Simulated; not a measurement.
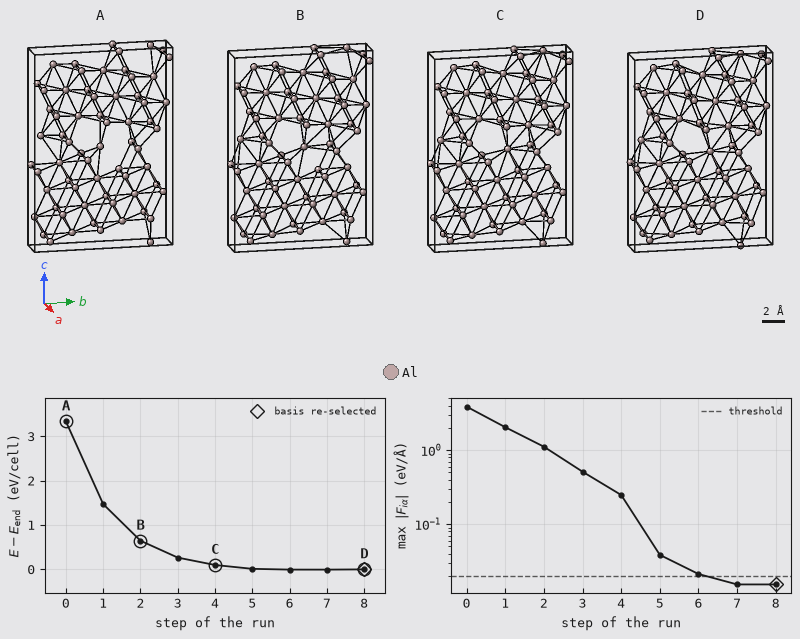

Frames of a relaxation of an interface cell of composition Al, marked on the history of the run. A ball-and-stick model of the cell of the calculation (origin shifted), seen slightly off an axis.

Case: symmetric tilt boundary Sigma 11 (3 3 2), mirror on a plane, shift [0, 0.5].

All numbers below come from an electronic-structure code, DFT PBE, scalar-relativistic, plane waves, PAW. (plane-wave cutoff 420 eV; k-point mesh 12 × 4 × 2; occupations gaussian; smearing width 0.1 eV; no spin polarisation; cell relaxed at fixed a, b, alpha, beta, gamma; force threshold 0.02 eV/Å; at most 60 steps)

**What happens along the run?**

The largest moves relative to the cell, 1.00 Å, are those of Al atoms. The volume changes by −2.6 %, with a unchanged at 2.858 Å, b unchanged at 13.404 Å, c 19.256 → 18.754 Å (−2.6 %). Among the contacts that change: Al–Al 3.644 → 2.830 Å, Al–Al 3.697 → 2.992 Å, Al–Al 3.534 → 2.955 Å, Al–Al 2.289 → 2.807 Å. New near contacts form: Al–Al (3.64 → 2.83 Å). Among the angles between lasting bonds that change: Al–Al–Al 77.3° → 61.2°, Al–Al–Al 180.0° → 164.0°, Al–Al–Al 180.0° → 164.7°. The energy falls by 3.337 eV per cell of the calculation in 7 accepted moves (8 points after the start). The largest force component goes from 3.9 to 0.015 eV/Å. Pressure: 0.52 GPa at the start and −0.34 GPa at the end. The SCF was repeated once at an unchanged geometry on a basis and grid sized afresh for the cell, which shifted the energy by 5.5 meV per cell of the calculation at most. Cost: 20 min on 4 threads of Arm Neoverse V1, with other jobs on the host, peak memory 3.3 GiB. Energy changes below include the shifts from bases selected anew. From step 0 to 2: Al atoms move most (0.38 Å), volume −1.6 %, energy −2.691 eV per cell of the calculation. From step 2 to 4: Al atoms move most (0.39 Å), volume −0.7 %, energy −0.547 eV per cell of the calculation. From step 4 to 8: Al atoms move most (0.31 Å), volume −0.4 %, energy −98.8 meV per cell of the calculation.

| step | E − E(0), meV/atom | largest force component, eV/Å | pressure, GPa | volume, Å³/atom | note |
| --- | --- | --- | --- | --- | --- |
| 0 | 0.00 | 3.8656 | 0.52 | 17.562 |  |
| 1 | -44.40 | 2.0399 | 0.00 | 17.377 |  |
| 2 | -64.06 | 1.1124 | -0.31 | 17.287 |  |
| 3 | -73.12 | 0.5115 | -0.43 | 17.232 |  |
| 4 | -77.09 | 0.2479 | -0.38 | 17.174 |  |
| 5 | -79.15 | 0.0385 | -0.35 | 17.130 |  |
| 6 | -79.56 | 0.0213 | -0.38 | 17.114 |  |
| 7 | -79.58 | 0.0154 | -0.32 | 17.104 |  |
| 8 | -79.45 | 0.0154 | -0.34 | 17.104 | same geometry, new basis |
